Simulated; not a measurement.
Geometry relaxation, with input and output: RhO$_{2}$ (part 1 of 2)

- system: RhO$_{2}$ (P4₂/mnm, 6 atoms in the cell)
- method: DFT PBE, scalar-relativistic, plane waves, PAW, no spin polarisation

The structure derives from an entry of the Crystallography Open Database.

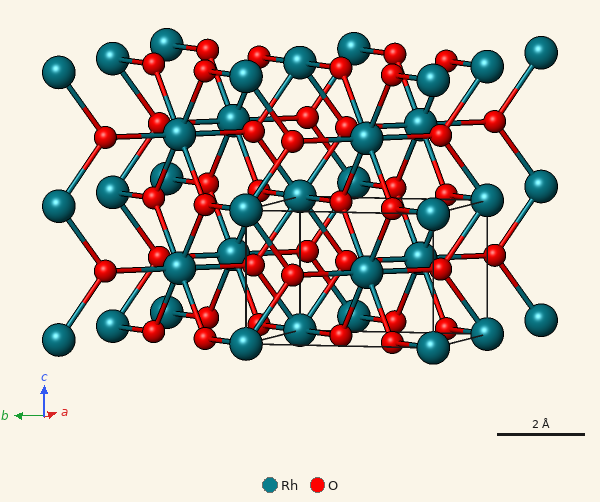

Fig. 1: The input geometry (ball-and-stick view of the cell of the calculation, repeated 2 × 2 × 2, seen at an oblique angle).

## Summary

```csv
quantity,value
outcome,converged
space group (tolerance 0.01 Å),P4₂/mnm (136)
electrons treated,58
free energy,−15070.4504 eV
Fermi energy,12.240 eV
gap on the k-point mesh,none (metallic)
pressure,0.02 GPa
final volume,63.73 Å³
largest force (length of the vector) at the end,0.002 eV/Å
final cell,"a = 4.528 Å, b = 4.528 Å, c = 3.108 Å, α = 90.00°, β = 90.00°, γ = 90.00°"
hardware,"1 thread of Arm Neoverse V2, 24 GiB of memory available, shared host"
wall time,77 s
peak memory,0.45 GiB
```

## The input
```yaml
crystal:
  lattice:
    - [4.489, 0.0, 0.0]
    - [0.0, 4.489, 0.0]
    - [0.0, 0.0, 3.09]
  atoms:
    - { symbol: Rh, position: [0.0, 0.0, 0.0] }
    - { symbol: Rh, position: [0.5, 0.5, 0.5] }
    - { symbol: O, position: [0.307, 0.307, 0.0] }
    - { symbol: O, position: [0.193, 0.807, 0.5] }
    - { symbol: O, position: [0.693, 0.693, 0.0] }
    - { symbol: O, position: [0.807, 0.193, 0.5] }
basis:
  ecutwfc: 420
kpoints:
  mp_grid: { grid: [8, 8, 12] }
hamiltonian:
  xc: pbe
scf:
  occupations: { method: gaussian, width: 0.1 }
output:
  forces: true
  stress: true
  eigenvalues: true
  write_density: true
  write_potential: true
  elf: true
  volumetric_format: npy
relax:
  adjacent_minimum: "off"
  f_tol: 0.005
  max_steps: 80
  cell: { stress_tol: 0.05 }
```

Launch command:
```bash
dft run input.yaml --threads 1 --pin off --max-ram 2560MiB --backend cpu --events-out ev --progress --plain --runs-dir out
```

## What the program printed
```
Engine: dft, aarch64-unknown-linux-gnu
Pseudopotentials: kind: paw
Pseudopotential: Rh, paw, valence charge 17, recommended cutoff 420 eV (normal), Rh.paw
Pseudopotential: O, paw, valence charge 6, recommended cutoff 420 eV (normal), O.paw
Functional definition: PBE
  parameter kappa = 0.804
  parameter beta = 0.06672455060314922
  exchange = pbe_x(kappa = kappa, mu = beta*pi^2/3)
  correlation = pbe_c(beta = beta)
Crystal: 6 atoms, lattice volume = 62.267 Å³
Basis set: ecut = 420 eV, 1219 PW (Γ), exchange–correlation on 64×64×48 points (8 copies of the dense FFT grid, shifted against one another)
Bands: 35, of which v1, the nominal top of the filled ones, is band 29 counted from 1 (28 counted from 0)
Symmetry: 16 space group operations
Space group: P42/mnm (ITA 136), of the structure as read, at distance tolerance 4.0e-5 Å
k-points: 105 of 768
Non-local potential: Rh, projectors of the file, l = 0: 3, l = 1: 2, l = 2: 2, l = 3: 1
Non-local potential: O, projectors of the file, l = 0: 2, l = 1: 2, l = 2: 1
PAW form: soft (Blöchl's): semilocal exchange-correlation on the pseudo side does not see the compensation charge
PAW one-centre angular grid: Rh, 590 points (default); XC on 64 Gauss nodes
PAW one-centre angular grid: O, 110 points (default); XC on 64 Gauss nodes
Initial density: superposition of atomic densities (neutral atoms: chi_scale 0, normalization atom), corrected by the library's trained network
Initial wavefunctions: pseudopotential atomic-orbital guess
Functional: x = pbe(κ = 0.804, μ = 0.2195149727645171), c = pbe(β = 0.06672455060314922)
SCF iter   1: F=—  HF=-15070.422197 eV  |F-HF|=—  |Δ(HF+E_count)|=         —  Δρ=2.96e-3  dr2=1.33e-3  ethr=1.77e-3  ⟨swp⟩=5.6  Hψ=14278  notcnv=0
preconditioner: auto → LDOS  [metal: Δε(μ)=0.002 eV  Ē_g=10.274 eV  σ=0.100 eV  W_gap=0.01  n_scr=18 (ndim 8)  ℏωp=30.5 eV  f_vac=0.038  D(μ)=3.76/eV (n_scr^D=38)  β→1.0]
SCF iter   2: F=—  HF=-15070.424328 eV  |F-HF|=—  |Δ(HF+E_count)|=   2.13e-3  Δρ=1.30e-3  dr2=3.34e-4  ethr=2.28e-6  ⟨swp⟩=2.7  Hψ=7759  notcnv=0
SCF iter   3: F=—  HF=-15070.424231 eV  |F-HF|=—  |Δ(HF+E_count)|=   9.75e-5  Δρ=2.55e-4  dr2=2.84e-5  ethr=5.76e-7  ⟨swp⟩=2.0  Hψ=6407  notcnv=0
SCF iter   4: F=—  HF=-15070.424179 eV  |F-HF|=—  |Δ(HF+E_count)|=   5.19e-5  Δρ=8.82e-5  dr2=3.17e-6  ethr=4.89e-8  ⟨swp⟩=2.8  Hψ=6905  notcnv=0
SCF iter   5: F=—  HF=-15070.424179 eV  |F-HF|=—  |Δ(HF+E_count)|=   3.55e-7  Δρ=5.04e-5  dr2=1.54e-6  ethr=5.46e-9  ⟨swp⟩=2.0  Hψ=5605  notcnv=0
SCF iter   6: F=-15070.424179 eV  HF=-15070.424179 eV  |F-HF|=3.00e-8  |Δ(HF+E_count)|=   2.13e-7  Δρ=1.78e-5  dr2=8.40e-8  ethr=1.72e-10  ⟨swp⟩=10.3  Hψ=26007  notcnv=0
SCF 1 converged in 6 iterations: F = -15070.424179 eV  dr2 = 8.40e-8
  greatest PAW one-centre occupation: 1.000 electrons in one spin orbital (limit 2), on the Rh atom at site 1 (counted from 0), in its partial waves of l = 0
relax step   1: F+E_penalty+E_count = -15070.42417882 eV  Δ(F+E_penalty+E_count) = +0.000e0 eV  max|allowed force component| = 3.603e-2 eV/Å  Δτ_max = 0.0000 Å  P = +5.884 GPa  Ω = 62.267 Å³  (6 SCF iters, dr2 threshold 1.00e-7 eV, accepted)
Crystal: 6 atoms, lattice volume = 63.379 Å³
Basis set: ecut = 420 eV, 1227 PW (Γ), exchange–correlation on 64×64×48 points (8 copies of the dense FFT grid, shifted against one another)
Initial density: handed on by an earlier stage of this run
Initial wavefunctions: those handed on with the density
iter 1 solved again at ethr=1.97e-5 eV; its pass at ethr=3.10e-3 eV (dr2=1.14e-2 eV) is discarded
SCF iter   1: F=—  HF=-15070.444469 eV  |F-HF|=—  |Δ(HF+E_count)|=         —  Δρ=4.76e-3  dr2=1.19e-2  ethr=1.97e-5  ⟨swp⟩=1.0  Hψ=15927  notcnv=0
preconditioner: auto → LDOS  [metal: Δε(μ)=0.012 eV  Ē_g=10.105 eV  σ=0.100 eV  W_gap=0.07  n_scr=18 (ndim 8)  ℏωp=30.2 eV  f_vac=0.046  D(μ)=3.90/eV (n_scr^D=38)  β→1.0]
SCF iter   2: F=—  HF=-15070.442388 eV  |F-HF|=—  |Δ(HF+E_count)|=   2.08e-3  Δρ=2.87e-3  dr2=1.48e-3  ethr=1.97e-5  ⟨swp⟩=2.0  Hψ=5794  notcnv=0
SCF iter   3: F=—  HF=-15070.442450 eV  |F-HF|=—  |Δ(HF+E_count)|=   6.18e-5  Δρ=1.06e-3  dr2=6.40e-4  ethr=2.56e-6  ⟨swp⟩=2.0  Hψ=5822  notcnv=0
SCF iter   4: F=—  HF=-15070.442407 eV  |F-HF|=—  |Δ(HF+E_count)|=   4.36e-5  Δρ=5.06e-4  dr2=1.16e-4  ethr=1.10e-6  ⟨swp⟩=1.0  Hψ=3675  notcnv=0
SCF iter   5: F=—  HF=-15070.442344 eV  |F-HF|=—  |Δ(HF+E_count)|=   6.23e-5  Δρ=1.01e-4  dr2=6.02e-6  ethr=2.01e-7  ⟨swp⟩=2.1  Hψ=5692  notcnv=0
SCF iter   6: F=-15070.442344 eV  HF=-15070.442344 eV  |F-HF|=1.08e-8  |Δ(HF+E_count)|=   5.44e-7  Δρ=1.43e-5  dr2=1.09e-7  ethr=1.03e-9  ⟨swp⟩=7.1  Hψ=25610  notcnv=0
SCF 2 converged in 6 iterations: F = -15070.442344 eV  dr2 = 1.09e-7
relax step   2: F+E_penalty+E_count = -15070.44234371 eV  Δ(F+E_penalty+E_count) = -1.816e-2 eV  max|allowed force component| = 4.412e-3 eV/Å  Δτ_max = 0.0010 Å  P = +1.184 GPa  Ω = 63.379 Å³  energy of the carried Pulay correction = -5.912e-3 eV  (6 SCF iters, dr2 threshold 6.00e-7 eV, accepted)
Crystal: 6 atoms, lattice volume = 63.665 Å³
iter 1 solved again at ethr=1.38e-6 eV; its pass at ethr=3.10e-3 eV (dr2=8.01e-4 eV) is discarded
SCF iter   1: F=—  HF=-15070.442110 eV  |F-HF|=—  |Δ(HF+E_count)|=         —  Δρ=1.20e-3  dr2=7.70e-4  ethr=1.38e-6  ⟨swp⟩=2.4  Hψ=15689  notcnv=0
preconditioner: auto → LDOS  [metal: Δε(μ)=0.008 eV  Ē_g=10.071 eV  σ=0.100 eV  W_gap=0.04  n_scr=18 (ndim 8)  ℏωp=30.2 eV  f_vac=0.044  D(μ)=3.91/eV (n_scr^D=38)  β→1.0]
SCF iter   2: F=—  HF=-15070.441975 eV  |F-HF|=—  |Δ(HF+E_count)|=   1.35e-4  Δρ=7.20e-4  dr2=9.33e-5  ethr=1.33e-6  ⟨swp⟩=2.0  Hψ=5800  notcnv=0
SCF iter   3: F=—  HF=-15070.441926 eV  |F-HF|=—  |Δ(HF+E_count)|=   4.89e-5  Δρ=2.73e-4  dr2=4.29e-5  ethr=1.61e-7  ⟨swp⟩=2.0  Hψ=5826  notcnv=0
SCF iter   4: F=—  HF=-15070.441923 eV  |F-HF|=—  |Δ(HF+E_count)|=   2.77e-6  Δρ=1.32e-4  dr2=7.83e-6  ethr=7.39e-8  ⟨swp⟩=1.0  Hψ=3675  notcnv=0
SCF iter   5: F=-15070.441922 eV  HF=-15070.441922 eV  |F-HF|=2.76e-7  |Δ(HF+E_count)|=   9.92e-7  Δρ=2.52e-5  dr2=3.77e-7  ethr=1.03e-9  ⟨swp⟩=7.0  Hψ=25701  notcnv=0
SCF 3 converged in 5 iterations: F = -15070.441922 eV  dr2 = 3.77e-7
relax step   3: F+E_penalty+E_count = -15070.44192177 eV  Δ(F+E_penalty+E_count) = +4.219e-4 eV  max|allowed force component| = 8.676e-4 eV/Å  Δτ_max = 0.0000 Å  P = +0.043 GPa  Ω = 63.665 Å³  energy of the carried Pulay correction = -7.414e-3 eV  (5 SCF iters, dr2 threshold 6.00e-7 eV, accepted)
Initial wavefunctions: pseudopotential atomic-orbital guess (no wavefunctions were taken with the density)
iter 1 solved again at ethr=6.33e-8 eV; its pass at ethr=3.10e-3 eV (dr2=3.67e-5 eV) is discarded
SCF iter   1: F=—  HF=-15070.449464 eV  |F-HF|=—  |Δ(HF+E_count)|=         —  Δρ=4.33e-4  dr2=6.91e-6  ethr=6.33e-8  ⟨swp⟩=3.6  Hψ=24068  notcnv=0
preconditioner: auto → LDOS  [metal: Δε(μ)=0.005 eV  Ē_g=10.073 eV  σ=0.100 eV  W_gap=0.03  n_scr=18 (ndim 8)  ℏωp=30.2 eV  f_vac=0.044  D(μ)=3.91/eV (n_scr^D=38)  β→1.0]
SCF iter   2: F=—  HF=-15070.450358 eV  |F-HF|=—  |Δ(HF+E_count)|=   8.94e-4  Δρ=9.89e-5  dr2=3.94e-6  ethr=1.19e-8  ⟨swp⟩=2.0  Hψ=5879  notcnv=0
SCF iter   3: F=—  HF=-15070.450357 eV  |F-HF|=—  |Δ(HF+E_count)|=   9.04e-7  Δρ=2.80e-5  dr2=1.61e-7  ethr=6.79e-9  ⟨swp⟩=2.0  Hψ=5774  notcnv=0
SCF iter   4: F=—  HF=-15070.450358 eV  |F-HF|=—  |Δ(HF+E_count)|=   7.28e-7  Δρ=1.42e-5  dr2=1.11e-7  ethr=2.77e-10  ⟨swp⟩=2.8  Hψ=6206  notcnv=0
SCF iter   5: F=—  HF=-15070.450358 eV  |F-HF|=—  |Δ(HF+E_count)|=   9.25e-9  Δρ=5.64e-6  dr2=1.10e-8  ethr=1.92e-10  ⟨swp⟩=1.0  Hψ=3675  notcnv=0
SCF iter   6: F=—  HF=-15070.450358 eV  |F-HF|=—  |Δ(HF+E_count)|=  9.08e-10  Δρ=1.05e-6  dr2=5.67e-10  ethr=1.90e-11  ⟨swp⟩=2.7  Hψ=6238  notcnv=0
SCF iter   7: F=-15070.450358 eV  HF=-15070.450358 eV  |F-HF|=1.46e-11  |Δ(HF+E_count)|=    0.00e0  Δρ=1.60e-7  dr2=8.96e-12  ethr=1.00e-12  ⟨swp⟩=4.1  Hψ=19940  notcnv=0
SCF 4 converged in 7 iterations: F = -15070.450358 eV  dr2 = 8.96e-12
  greatest PAW one-centre occupation: 1.000 electrons in one spin orbital (limit 2), on the Rh atom at site 0 (counted from 0), in its partial waves of l = 0
relax step   4: F+E_penalty+E_count = -15070.45035751 eV  Δ(F+E_penalty+E_count) = -8.436e-3 eV  max|allowed force component| = 7.840e-4 eV/Å  Δτ_max = 0.0000 Å  P = +0.256 GPa  Ω = 63.665 Å³  stress off target by 2.85e-1 GPa  SCF on the basis re-selected at this cell (its energy is not comparable with the rows above)  (7 SCF iters)
basis re-selected at this cell: Δ(F+E_penalty+E_count) = -8.436e-3 eV, ΔP = +0.213 GPa vs the last step (what re-selecting the basis moved, of the pressure what is left beyond the Pulay correction that the steps carried, after the strain that the cell walked since its last selection, with what the two solves' SCF thresholds leave and, on support functions, any second-order correction that the steps lacked; it is no measure of the basis error at this ecutwfc). This SCF's stress stands 2.85e-1 GPa from its target on what of the cell is left free (relax.cell.stress_tol is 5.00e-2 GPa) and its largest allowed force component is 7.84e-4 eV/Å (relax.f_tol is 5.00e-3 eV/Å): not within both, so this SCF does not close the relaxation
Crystal: 6 atoms, lattice volume = 63.735 Å³
iter 1 solved again at ethr=8.34e-8 eV; its pass at ethr=3.10e-3 eV (dr2=4.84e-5 eV) is discarded
SCF iter   1: F=—  HF=-15070.450096 eV  |F-HF|=—  |Δ(HF+E_count)|=         —  Δρ=3.13e-4  dr2=4.63e-5  ethr=8.34e-8  ⟨swp⟩=2.0  Hψ=15429  notcnv=0
preconditioner: auto → LDOS  [metal: Δε(μ)=0.006 eV  Ē_g=10.063 eV  σ=0.100 eV  W_gap=0.03  n_scr=18 (ndim 8)  ℏωp=30.1 eV  f_vac=0.046  D(μ)=3.91/eV (n_scr^D=38)  β→1.0]
SCF iter   2: F=—  HF=-15070.450033 eV  |F-HF|=—  |Δ(HF+E_count)|=   6.26e-5  Δρ=1.66e-4  dr2=5.02e-6  ethr=7.98e-8  ⟨swp⟩=2.0  Hψ=5782  notcnv=0
SCF iter   3: F=—  HF=-15070.450034 eV  |F-HF|=—  |Δ(HF+E_count)|=   5.13e-7  Δρ=7.09e-5  dr2=2.92e-6  ethr=8.65e-9  ⟨swp⟩=2.0  Hψ=5824  notcnv=0
SCF iter   4: F=—  HF=-15070.450033 eV  |F-HF|=—  |Δ(HF+E_count)|=   1.98e-7  Δρ=3.97e-5  dr2=6.48e-7  ethr=5.04e-9  ⟨swp⟩=1.0  Hψ=3675  notcnv=0
SCF iter   5: F=-15070.450033 eV  HF=-15070.450033 eV  |F-HF|=3.36e-8  |Δ(HF+E_count)|=   7.41e-8  Δρ=8.63e-6  dr2=4.25e-8  ethr=3.51e-10  ⟨swp⟩=8.0  Hψ=22848  notcnv=0
SCF 5 converged in 5 iterations: F = -15070.450033 eV  dr2 = 4.25e-8
relax step   5: F+E_penalty+E_count = -15070.45003331 eV  Δ(F+E_penalty+E_count) = +3.242e-4 eV  max|allowed force component| = 8.058e-3 eV/Å  Δτ_max = 0.0004 Å  P = +0.011 GPa  Ω = 63.735 Å³  energy of the carried Pulay correction = -3.764e-4 eV  (5 SCF iters, dr2 threshold 2.04e-7 eV, accepted)
Crystal: 6 atoms, lattice volume = 63.734 Å³
iter 1 solved again at ethr=2.68e-9 eV; its pass at ethr=3.10e-3 eV (dr2=1.55e-6 eV) is discarded
SCF iter   1: F=—  HF=-15070.450105 eV  |F-HF|=—  |Δ(HF+E_count)|=         —  Δρ=1.08e-4  dr2=1.82e-6  ethr=2.68e-9  ⟨swp⟩=2.0  Hψ=15227  notcnv=0
preconditioner: auto → LDOS  [metal: Δε(μ)=0.005 eV  Ē_g=10.064 eV  σ=0.100 eV  W_gap=0.03  n_scr=18 (ndim 8)  ℏωp=30.1 eV  f_vac=0.046  D(μ)=3.91/eV (n_scr^D=38)  β→1.0]
SCF iter   2: F=—  HF=-15070.450052 eV  |F-HF|=—  |Δ(HF+E_count)|=   5.30e-5  Δρ=5.33e-5  dr2=5.98e-7  ethr=2.68e-9  ⟨swp⟩=2.0  Hψ=6608  notcnv=0
SCF iter   3: F=—  HF=-15070.450052 eV  |F-HF|=—  |Δ(HF+E_count)|=   1.91e-7  Δρ=9.69e-6  dr2=1.77e-8  ethr=1.03e-9  ⟨swp⟩=2.3  Hψ=6333  notcnv=0
SCF iter   4: F=—  HF=-15070.450052 eV  |F-HF|=—  |Δ(HF+E_count)|=  3.06e-10  Δρ=3.45e-6  dr2=6.89e-9  ethr=7.00e-12  ⟨swp⟩=7.0  Hψ=19919  notcnv=0
SCF iter   5: F=-15070.450052 eV  HF=-15070.450052 eV  |F-HF|=8.66e-10  |Δ(HF+E_count)|=  6.62e-10  Δρ=1.81e-6  dr2=1.44e-9  ethr=7.00e-12  ⟨swp⟩=6.2  Hψ=18504  notcnv=0
SCF 6 converged in 5 iterations: F = -15070.450052 eV  dr2 = 1.44e-9
relax step   6: F+E_penalty+E_count = -15070.45005178 eV  Δ(F+E_penalty+E_count) = -1.847e-5 eV  max|allowed force component| = 1.357e-3 eV/Å  Δτ_max = 0.0004 Å  P = +0.013 GPa  Ω = 63.734 Å³  energy of the carried Pulay correction = -3.681e-4 eV  (5 SCF iters, dr2 threshold 4.06e-9 eV, accepted)
iter 1 solved again at ethr=4.94e-8 eV; its pass at ethr=3.10e-3 eV (dr2=2.86e-5 eV) is discarded
SCF iter   1: F=—  HF=-15070.450348 eV  |F-HF|=—  |Δ(HF+E_count)|=         —  Δρ=9.84e-5  dr2=1.39e-7  ethr=4.94e-8  ⟨swp⟩=3.8  Hψ=24262  notcnv=0
SCF iter   2: F=—  HF=-15070.450364 eV  |F-HF|=—  |Δ(HF+E_count)|=   1.57e-5  Δρ=3.80e-6  dr2=3.95e-9  ethr=2.39e-10  ⟨swp⟩=2.0  Hψ=6634  notcnv=0
SCF iter   3: F=—  HF=-15070.450364 eV  |F-HF|=—  |Δ(HF+E_count)|=  1.42e-10  Δρ=1.86e-6  dr2=1.09e-9  ethr=6.81e-12  ⟨swp⟩=2.0  Hψ=5895  notcnv=0
SCF iter   4: F=—  HF=-15070.450364 eV  |F-HF|=—  |Δ(HF+E_count)|=  1.91e-10  Δρ=5.46e-7  dr2=8.88e-11  ethr=1.88e-12  ⟨swp⟩=2.6  Hψ=5941  notcnv=0
SCF iter   5: F=-15070.450364 eV  HF=-15070.450364 eV  |F-HF|=1.82e-12  |Δ(HF+E_count)|=  1.46e-11  Δρ=1.25e-7  dr2=4.57e-12  ethr=1.00e-12  ⟨swp⟩=6.3  Hψ=16571  notcnv=0
SCF 7 converged in 5 iterations: F = -15070.450364 eV  dr2 = 4.57e-12
relax step   7: F+E_penalty+E_count = -15070.45036419 eV  Δ(F+E_penalty+E_count) = -3.124e-4 eV  max|allowed force component| = 1.354e-3 eV/Å  Δτ_max = 0.0000 Å  P = +0.018 GPa  Ω = 63.734 Å³  stress off target by 3.17e-2 GPa  SCF on the basis re-selected at this cell (its energy is not comparable with the rows above)  (5 SCF iters)
```

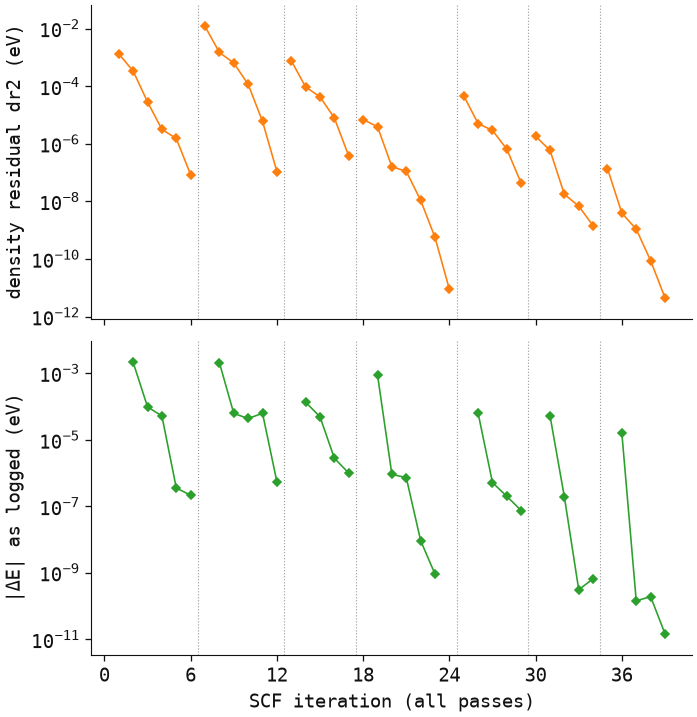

Fig. 2: Convergence of the self-consistent field: density residual dr2 and size of the energy change against the SCF iteration. The dotted lines part the SCF passes of the relaxation: geometry steps, rejected trials and re-solves on a re-selected basis. The 7 passes take 5 to 7 iterations each, 39 in all.
